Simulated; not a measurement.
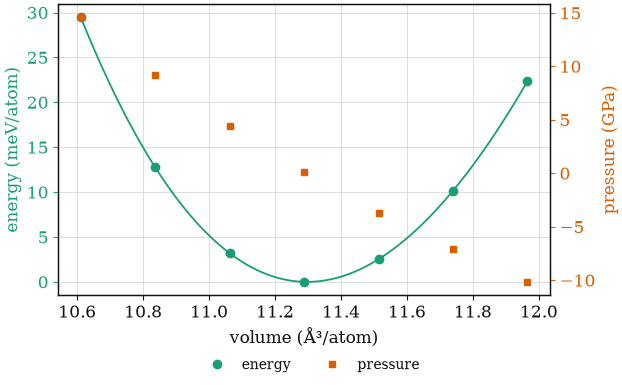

The figure shows the energy and pressure against volume for SiNi, space group Pmmn (No. 59).

Cell as given: a = 2.943 Å, b = 3.280 Å, c = 4.677 Å, α = 90.00°, β = 90.00°, γ = 90.00°; 4 atoms.

Calculation: all-electron LAPW DFT, collinear spins; energies at scaled volumes of the given cell, shape and fractions fixed, counted from the fit's minimum, third-order Birch-Murnaghan fit. Level: PBEsol, collinear spin.

- k mesh: 9×8×6
- occupations: Fermi–Dirac
- smearing width: 0.05 eV
- potentials: all electron LAPW, scalar relativistic
- program settings: basis error eV/atom 0.001

Question: How stiff is the solid, and where is its volume at rest?

Answer: A third-order Birch–Murnaghan fit gives V0 = 11.30 Å³/atom, B0 = 202 GPa and B′ = 4.6.

Question: Read off the course of the pressure.

Answer: It falls from 14.58 GPa at volume 10.61 Å³/atom to −10.16 GPa at 11.97 Å³/atom, and changes sign near 11.30 Å³/atom.

Caveats: the program warns: seeded moment not kept; the atomic fractions, and in a volume scan the shape, are frozen while scaling, which makes layered, chain and framework solids too stiff.

Timing: the PBEsol equation of state behind this (4 atoms in its input) took 3.7 min of wall time on 4 threads of Intel Xeon Platinum 8375C (Ice Lake). The host was shared, so the time is rough. The program was a development build.
